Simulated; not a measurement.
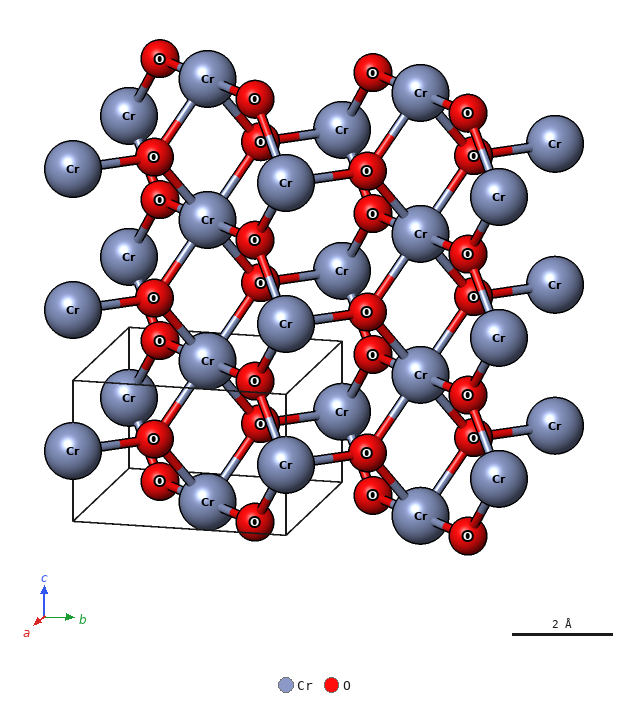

*The structure as given in the input (ball-and-stick view of the cell of the calculation, repeated 1 × 2 × 3, seen slightly off an axis).*

Near neighbours in the crystal (not all of them lie inside the picture): Cr has 6 O at 1.89 to 1.91 Å; O has 3 Cr at 1.89 to 1.91 Å.

# Geometry relaxation, with input and output: CrO₂ (part 1 of 3)

The run: geometry relaxation of CrO₂ (P4₂/mnm, 6 atoms in the cell). Method and program: DFT PBE, scalar-relativistic, plane waves, PAW, spin-polarised.

The structure derives from a Materials Project entry. Figures and captions count atoms from 1; the log counts them from 0 in places.

**Log**
```
Engine: dft, aarch64-unknown-linux-gnu
Pseudopotentials: kind: paw
Pseudopotential: Cr, paw, valence charge 14, recommended cutoff 420 eV (normal), Cr.paw
Pseudopotential: O, paw, valence charge 6, recommended cutoff 420 eV (normal), O.paw
Functional definition: PBE
  parameter kappa = 0.804
  parameter beta = 0.06672455060314922
  exchange = pbe_x(kappa = kappa, mu = beta*pi^2/3)
  correlation = pbe_c(beta = beta)
Crystal: 6 atoms, lattice volume = 56.649 Å³
Basis set: ecut = 420 eV, 1105 PW (Γ), exchange–correlation on 60×60×40 points (8 copies of the dense FFT grid, shifted against one another)
Bands: 34, of which v1, the nominal top of the filled ones, is band 26 counted from 1 (25 counted from 0)
Symmetry: 16 space group operations
Space group: P42/mnm (ITA 136), of the structure as read, at distance tolerance 3.8e-5 Å
Magnetic group: BNS 136.495 (UNI 1155), of the structure as read, at distance tolerance 3.8e-5 Å
k-points: 105 of 768
Non-local potential: Cr, projectors of the file, l = 0: 3, l = 1: 2, l = 2: 3, l = 3: 1
Non-local potential: O, projectors of the file, l = 0: 2, l = 1: 2, l = 2: 1
PAW form: soft (Blöchl's): semilocal exchange-correlation on the pseudo side does not see the compensation charge
PAW one-centre angular grid: Cr, 590 points (default); XC on 64 Gauss nodes
PAW one-centre angular grid: O, 110 points (default); XC on 64 Gauss nodes
Initial density: superposition of atomic densities (chi_scale 0.1, normalization cell, long waves kept (reshape's long-wave potential 0.00 eV rms))
Starting moments: Σ|m| = 3.8 μB on 2 of 6 sites
Initial wavefunctions: pseudopotential atomic-orbital guess
Functional: x = pbe(κ = 0.804, μ = 0.2195149727645171), c = pbe(β = 0.06672455060314922)
SCF iter   1: F=—  HF=-9027.444820 eV  |F-HF|=—  |Δ(HF+E_count)|=         —  Δρ=5.86e-2 (↑4.21e-2 ↓5.86e-2)  dr2=3.06e0  dr2_m=5.58e-1  M=3.983 μB ∫|m|=4.039 μB  β_m=0.30  ethr=3.10e-3  ⟨swp⟩=4.8  Hψ=23031  notcnv=0
Mixer restart at iter 1: flushing history
preconditioner: auto → Kerker (q_TF=auto, 2.690 Å⁻¹)  [metal: Δε(μ)=0.002 eV  Ē_g=9.808 eV  σ=0.100 eV  W_gap=0.01  n_scr=18 (ndim 8)  ℏωp=29.6 eV  f_vac=0.000  D(μ)=2.05/eV (n_scr^D=10)]
spin=Collinear: Kerker preconditioning applied to the charge; magnetization (m = ρ↑ − ρ↓) channel mixes plain (no charge-response kernel on spin).
SCF iter   2: F=—  HF=-9026.948433 eV  |F-HF|=—  |Δ(HF+E_count)|=   4.96e-1  Δρ=3.87e-2 (↑3.13e-2 ↓3.87e-2)  dr2=8.94e-1  dr2_m=3.67e-1  M=3.999 μB ∫|m|=4.124 μB  β_m=0.53  ethr=3.10e-3  ⟨swp⟩=2.0  Hψ=10424  notcnv=0  defer=486
SCF iter   3: F=—  HF=-9026.754459 eV  |F-HF|=—  |Δ(HF+E_count)|=   1.94e-1  Δρ=1.40e-2 (↑1.10e-2 ↓1.40e-2)  dr2=9.03e-2  dr2_m=4.94e-2  M=4.000 μB ∫|m|=4.325 μB  β_m=0.65  ethr=1.72e-3  ⟨swp⟩=2.9  Hψ=12019  notcnv=0  defer=487
SCF iter   4: F=—  HF=-9026.780067 eV  |F-HF|=—  |Δ(HF+E_count)|=         —  Δρ=5.14e-3 (↑5.14e-3 ↓2.63e-3)  dr2=1.00e-2  dr2_m=6.42e-3  M=4.000 μB ∫|m|=4.531 μB  β_m=0.65  ethr=1.74e-4  ⟨swp⟩=2.7  Hψ=13358  notcnv=0  defer=490
Mixer restart at iter 4: flushing history
SCF iter   5: F=—  HF=-9026.783223 eV  |F-HF|=—  |Δ(HF+E_count)|=   3.16e-3  Δρ=2.00e-3 (↑1.92e-3 ↓2.00e-3)  dr2=3.13e-3  dr2_m=1.52e-3  M=4.000 μB ∫|m|=4.558 μB  β_m=0.83  ethr=1.92e-5  ⟨swp⟩=2.4  Hψ=12138  notcnv=0  defer=488
SCF iter   6: F=—  HF=-9026.784624 eV  |F-HF|=—  |Δ(HF+E_count)|=   1.40e-3  Δρ=1.48e-3 (↑1.48e-3 ↓4.96e-4)  dr2=2.16e-3  dr2_m=1.95e-4  M=4.000 μB ∫|m|=4.591 μB  β_m=0.77  ethr=6.02e-6  ⟨swp⟩=2.5  Hψ=12148  notcnv=0  defer=490
SCF iter   7: F=—  HF=-9026.784542 eV  |F-HF|=—  |Δ(HF+E_count)|=   8.22e-5  Δρ=6.06e-4 (↑6.06e-4 ↓3.03e-4)  dr2=3.67e-4  dr2_m=1.90e-5  M=4.000 μB ∫|m|=4.598 μB  β_m=0.89  ethr=4.15e-6  ⟨swp⟩=2.9  Hψ=12836  notcnv=0  defer=492
SCF iter   8: F=—  HF=-9026.784669 eV  |F-HF|=—  |Δ(HF+E_count)|=   1.28e-4  Δρ=1.79e-4 (↑1.79e-4 ↓1.02e-4)  dr2=4.14e-5  dr2_m=1.39e-6  M=4.000 μB ∫|m|=4.597 μB  β_m=0.94  ethr=7.06e-7  ⟨swp⟩=2.4  Hψ=10667  notcnv=0  defer=486
SCF iter   9: F=—  HF=-9026.784996 eV  |F-HF|=—  |Δ(HF+E_count)|=   3.27e-4  Δρ=6.76e-5 (↑6.76e-5 ↓6.12e-5)  dr2=1.03e-5  dr2_m=6.26e-8  M=4.000 μB ∫|m|=4.597 μB  β_m=0.97  ethr=7.97e-8  ⟨swp⟩=2.0  Hψ=12145  notcnv=0  defer=486
SCF iter  10: F=—  HF=-9026.784997 eV  |F-HF|=—  |Δ(HF+E_count)|=   6.06e-7  Δρ=3.23e-5 (↑2.16e-5 ↓3.23e-5)  dr2=1.65e-6  dr2_m=1.82e-8  M=4.000 μB ∫|m|=4.597 μB  β_m=0.95  ethr=1.99e-8  ⟨swp⟩=2.5  Hψ=11306  notcnv=0  defer=486
SCF iter  11: F=—  HF=-9026.784997 eV  |F-HF|=—  |Δ(HF+E_count)|=   1.11e-8  Δρ=2.43e-6 (↑2.43e-6 ↓2.16e-6)  dr2=8.90e-9  dr2_m=4.78e-10  M=4.000 μB ∫|m|=4.596 μB  β_m=0.98  ethr=3.17e-9  ⟨swp⟩=2.3  Hψ=10484  notcnv=0  defer=486
SCF iter  12: F=-9026.784997 eV  HF=-9026.784997 eV  |F-HF|=8.48e-10  |Δ(HF+E_count)|=   7.14e-9  Δρ=7.66e-7 (↑7.66e-7 ↓6.52e-7)  dr2=8.57e-10  dr2_m=1.85e-11  M=4.000 μB ∫|m|=4.596 μB  ethr=1.71e-11  ⟨swp⟩=9.0  Hψ=39328  notcnv=0
SCF 1 converged in 12 iterations: F = -9026.784997 eV  dr2 = 8.57e-10
  greatest PAW one-centre occupation: 1.000 electrons in one spin orbital (limit 2), on the Cr atom at site 1 (counted from 0), in its partial waves of l = 0
relax step   1: F+E_penalty+E_count = -9026.78499656 eV  Δ(F+E_penalty+E_count) = +0.000e0 eV  max|allowed force component| = 4.125e-2 eV/Å  Δτ_max = 0.0000 Å  P = +4.268 GPa  Ω = 56.649 Å³  (12 SCF iters, dr2 threshold 1.00e-7 eV, accepted)
Crystal: 6 atoms, lattice volume = 57.218 Å³
Basis set: ecut = 420 eV, 1137 PW (Γ), exchange–correlation on 60×60×40 points (8 copies of the dense FFT grid, shifted against one another)
Initial density: handed on by an earlier stage of this run
Starting moments: Σ|m| = 3.8 μB on 2 of 6 sites; this step starts from the density that it was given
Initial wavefunctions: those handed on with the density
iter 1 solved again at ethr=1.31e-5 eV; its pass at ethr=3.10e-3 eV (dr2=6.82e-3 eV) is discarded
SCF iter   1: F=—  HF=-9026.793983 eV  |F-HF|=—  |Δ(HF+E_count)|=         —  Δρ=2.35e-3 (↑2.35e-3 ↓1.25e-3)  dr2=6.65e-3  dr2_m=2.45e-4  M=4.000 μB ∫|m|=4.628 μB  β_m=0.65  ethr=1.31e-5  ⟨swp⟩=1.0  Hψ=24688  notcnv=0
preconditioner: auto → Kerker (q_TF=auto, 2.416 Å⁻¹)  [metal: Δε(μ)=0.004 eV  Ē_g=9.515 eV  σ=0.100 eV  W_gap=0.02  n_scr=10 (ndim 8)  ℏωp=29.5 eV  f_vac=0.020  D(μ)=1.33/eV (n_scr^D=8)]
spin=Collinear: Kerker preconditioning applied to the charge; magnetization (m = ρ↑ − ρ↓) channel mixes plain (no charge-response kernel on spin).
SCF iter   2: F=—  HF=-9026.790941 eV  |F-HF|=—  |Δ(HF+E_count)|=   3.04e-3  Δρ=6.81e-4 (↑6.81e-4 ↓6.73e-4)  dr2=4.01e-4  dr2_m=1.01e-5  M=4.000 μB ∫|m|=4.622 μB  β_m=0.41  ethr=1.28e-5  ⟨swp⟩=2.0  Hψ=11702  notcnv=0
SCF iter   3: F=—  HF=-9026.791612 eV  |F-HF|=—  |Δ(HF+E_count)|=   6.70e-4  Δρ=3.42e-4 (↑2.46e-4 ↓3.42e-4)  dr2=5.93e-5  dr2_m=7.09e-6  M=4.000 μB ∫|m|=4.624 μB  β_m=0.70  ethr=7.72e-7  ⟨swp⟩=2.0  Hψ=12050  notcnv=0
SCF iter   4: F=—  HF=-9026.792491 eV  |F-HF|=—  |Δ(HF+E_count)|=   8.80e-4  Δρ=2.80e-4 (↑2.54e-4 ↓2.80e-4)  dr2=1.72e-4  dr2_m=4.26e-7  M=4.000 μB ∫|m|=4.624 μB  β_m=0.70  ethr=1.14e-7  ⟨swp⟩=2.0  Hψ=12212  notcnv=0
SCF iter   5: F=—  HF=-9026.792775 eV  |F-HF|=—  |Δ(HF+E_count)|=   2.84e-4  Δρ=1.23e-4 (↑6.54e-5 ↓1.23e-4)  dr2=2.23e-5  dr2_m=1.86e-6  M=4.000 μB ∫|m|=4.625 μB  β_m=0.84  ethr=1.14e-7  ⟨swp⟩=2.0  Hψ=12632  notcnv=0
SCF iter   6: F=—  HF=-9026.792817 eV  |F-HF|=—  |Δ(HF+E_count)|=   4.16e-5  Δρ=4.69e-5 (↑4.69e-5 ↓2.40e-5)  dr2=1.90e-6  dr2_m=3.03e-7  M=4.000 μB ∫|m|=4.626 μB  β_m=0.92  ethr=4.29e-8  ⟨swp⟩=2.0  Hψ=12630  notcnv=0
SCF iter   7: F=—  HF=-9026.792817 eV  |F-HF|=—  |Δ(HF+E_count)|=   7.63e-8  Δρ=8.13e-6 (↑8.13e-6 ↓7.48e-6)  dr2=1.46e-7  dr2_m=2.02e-9  M=4.000 μB ∫|m|=4.627 μB  β_m=0.96  ethr=3.65e-9  ⟨swp⟩=2.1  Hψ=9772  notcnv=0
SCF iter   8: F=-9026.792817 eV  HF=-9026.792817 eV  |F-HF|=5.24e-8  |Δ(HF+E_count)|=   2.82e-7  Δρ=5.83e-6 (↑5.83e-6 ↓5.22e-6)  dr2=7.41e-8  dr2_m=1.48e-10  M=4.000 μB ∫|m|=4.627 μB  ethr=2.82e-10  ⟨swp⟩=5.5  Hψ=39973  notcnv=0
SCF 2 converged in 8 iterations: F = -9026.792817 eV  dr2 = 7.41e-8
relax step   2: F+E_penalty+E_count = -9026.79281681 eV  Δ(F+E_penalty+E_count) = -7.820e-3 eV  max|allowed force component| = 4.942e-2 eV/Å  Δτ_max = 0.0006 Å  P = +1.687 GPa  Ω = 57.218 Å³  energy of the carried Pulay correction = -3.263e-3 eV  (8 SCF iters, dr2 threshold 6.00e-7 eV, accepted)
Crystal: 6 atoms, lattice volume = 57.629 Å³
Basis set: ecut = 420 eV, 1145 PW (Γ), exchange–correlation on 60×60×40 points (8 copies of the dense FFT grid, shifted against one another)
iter 1 solved again at ethr=6.39e-6 eV; its pass at ethr=3.10e-3 eV (dr2=3.32e-3 eV) is discarded
SCF iter   1: F=—  HF=-9026.793908 eV  |F-HF|=—  |Δ(HF+E_count)|=         —  Δρ=1.67e-3 (↑1.67e-3 ↓8.61e-4)  dr2=3.25e-3  dr2_m=1.42e-4  M=4.000 μB ∫|m|=4.651 μB  β_m=0.65  ethr=6.39e-6  ⟨swp⟩=1.1  Hψ=24780  notcnv=0
preconditioner: auto → Kerker (q_TF=auto, 2.413 Å⁻¹)  [metal: Δε(μ)=0.009 eV  Ē_g=9.475 eV  σ=0.100 eV  W_gap=0.05  n_scr=10 (ndim 8)  ℏωp=29.3 eV  f_vac=0.024  D(μ)=1.31/eV (n_scr^D=8)]
spin=Collinear: Kerker preconditioning applied to the charge; magnetization (m = ρ↑ − ρ↓) channel mixes plain (no charge-response kernel on spin).
SCF iter   2: F=—  HF=-9026.792465 eV  |F-HF|=—  |Δ(HF+E_count)|=   1.44e-3  Δρ=4.88e-4 (↑4.76e-4 ↓4.88e-4)  dr2=2.06e-4  dr2_m=7.57e-6  M=4.000 μB ∫|m|=4.646 μB  β_m=0.42  ethr=6.26e-6  ⟨swp⟩=2.0  Hψ=10913  notcnv=0
SCF iter   3: F=—  HF=-9026.792770 eV  |F-HF|=—  |Δ(HF+E_count)|=   3.05e-4  Δρ=2.59e-4 (↑1.91e-4 ↓2.59e-4)  dr2=3.85e-5  dr2_m=5.12e-6  M=4.000 μB ∫|m|=4.647 μB  β_m=0.71  ethr=3.96e-7  ⟨swp⟩=2.1  Hψ=11919  notcnv=0
SCF iter   4: F=—  HF=-9026.793192 eV  |F-HF|=—  |Δ(HF+E_count)|=         —  Δρ=1.68e-4 (↑1.37e-4 ↓1.68e-4)  dr2=5.74e-5  dr2_m=3.62e-7  M=4.000 μB ∫|m|=4.648 μB  β_m=0.71  ethr=7.39e-8  ⟨swp⟩=2.0  Hψ=12212  notcnv=0
Mixer restart at iter 4: flushing history
SCF iter   5: F=—  HF=-9026.793288 eV  |F-HF|=—  |Δ(HF+E_count)|=   9.61e-5  Δρ=1.14e-4 (↑7.38e-5 ↓1.14e-4)  dr2=2.80e-5  dr2_m=5.76e-7  M=4.000 μB ∫|m|=4.648 μB  β_m=0.84  ethr=7.39e-8  ⟨swp⟩=2.0  Hψ=12173  notcnv=0
SCF iter   6: F=—  HF=-9026.793323 eV  |F-HF|=—  |Δ(HF+E_count)|=   3.45e-5  Δρ=4.54e-5 (↑3.29e-5 ↓4.54e-5)  dr2=5.76e-6  dr2_m=6.13e-8  M=4.000 μB ∫|m|=4.649 μB  β_m=0.93  ethr=5.39e-8  ⟨swp⟩=2.1  Hψ=11707  notcnv=0
SCF iter   7: F=—  HF=-9026.793316 eV  |F-HF|=—  |Δ(HF+E_count)|=   6.73e-6  Δρ=5.96e-5 (↑5.96e-5 ↓3.36e-5)  dr2=4.09e-6  dr2_m=1.01e-7  M=4.000 μB ∫|m|=4.650 μB  β_m=0.96  ethr=1.11e-8  ⟨swp⟩=2.0  Hψ=12638  notcnv=0
SCF iter   8: F=—  HF=-9026.793321 eV  |F-HF|=—  |Δ(HF+E_count)|=   4.70e-6  Δρ=1.47e-5 (↑1.47e-5 ↓1.23e-5)  dr2=2.95e-7  dr2_m=2.64e-9  M=4.000 μB ∫|m|=4.650 μB  β_m=0.98  ethr=7.86e-9  ⟨swp⟩=2.0  Hψ=12166  notcnv=0
SCF iter   9: F=—  HF=-9026.793322 eV  |F-HF|=—  |Δ(HF+E_count)|=   7.61e-7  Δρ=4.80e-6 (↑4.80e-6 ↓2.94e-6)  dr2=2.51e-8  dr2_m=7.26e-10  M=4.000 μB ∫|m|=4.650 μB  β_m=0.99  ethr=5.67e-10  ⟨swp⟩=2.0  Hψ=12606  notcnv=0
SCF iter  10: F=-9026.793322 eV  HF=-9026.793322 eV  |F-HF|=4.36e-8  |Δ(HF+E_count)|=   7.78e-8  Δρ=5.02e-6 (↑5.02e-6 ↓4.13e-6)  dr2=4.76e-8  dr2_m=1.61e-10  M=4.000 μB ∫|m|=4.650 μB  ethr=4.83e-11  ⟨swp⟩=5.3  Hψ=38167  notcnv=0
SCF 3 converged in 10 iterations: F = -9026.793322 eV  dr2 = 4.76e-8
relax step   3: F+E_penalty+E_count = -9026.79332160 eV  Δ(F+E_penalty+E_count) = -5.048e-4 eV  max|allowed force component| = 2.957e-2 eV/Å  Δτ_max = 0.0025 Å  P = -0.032 GPa  Ω = 57.629 Å³  energy of the carried Pulay correction = -5.595e-3 eV  (10 SCF iters, dr2 threshold 6.00e-7 eV, accepted)
Crystal: 6 atoms, lattice volume = 57.648 Å³
iter 1 solved again at ethr=1.01e-7 eV; its pass at ethr=3.10e-3 eV (dr2=5.24e-5 eV) is discarded
```

Time and hardware: a run of the PBE cell relaxation behind this (6 atoms in its input) needed 1.8 min (wall time) on one thread of Intel Xeon Platinum 8559C (Emerald Rapids), with a peak memory of 0.63 GiB. The command was `dft run input.yaml --threads 1 --pin off --max-ram 2560MiB --backend cpu --events-out ev --progress --plain --runs-dir out`. The host was shared with other jobs. The program was a development build.
